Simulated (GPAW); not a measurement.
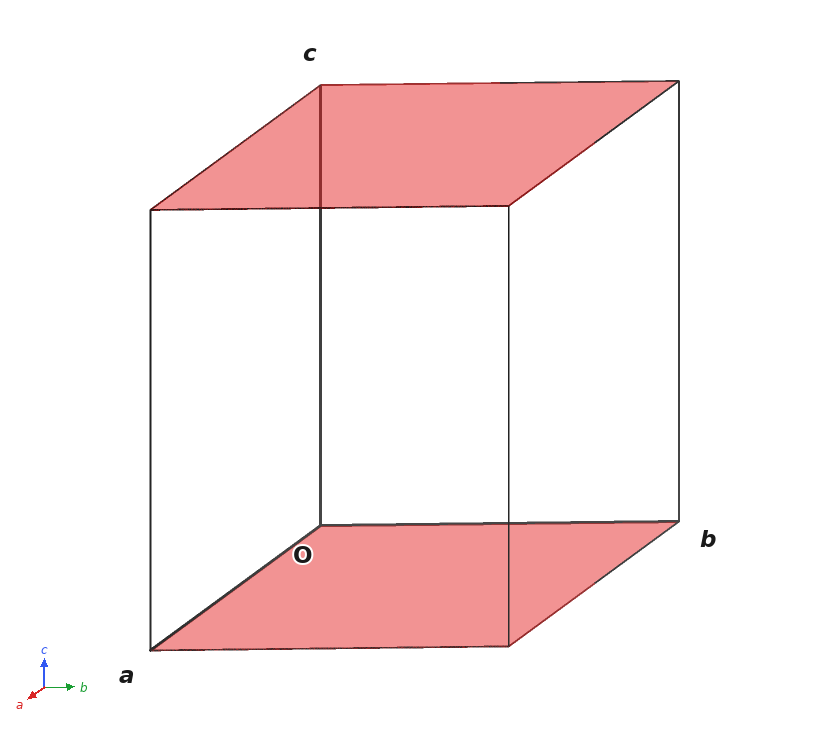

Every member of one family of equally spaced planes, hx + ky + lz = a whole number, that cuts the unit cell is shaded (one member passes through the origin O). Crystal: WN₂, a cell listed in the Materials Project, as set up for an electronic-structure calculation. Geometry calculated from the standardised cell; symmetry tolerance 0.002 Å.

a = 2.916 Å, b = 2.916 Å, c = 3.901 Å, α = 90.00°, β = 90.00°, γ = 120.00°.

> Index the planes.

(0 0 1), in four indices (0 0 0 1); the opposite sign names the same planes. The member next to the origin meets the axes a never, b never, c at 1.

> What is the spacing?

d = 3.901 Å.

Cost: the PBE single point behind this (3 atoms in its input) took 35 s on one thread of Arm Neoverse V1. The host was shared with other jobs, which can slow a run.
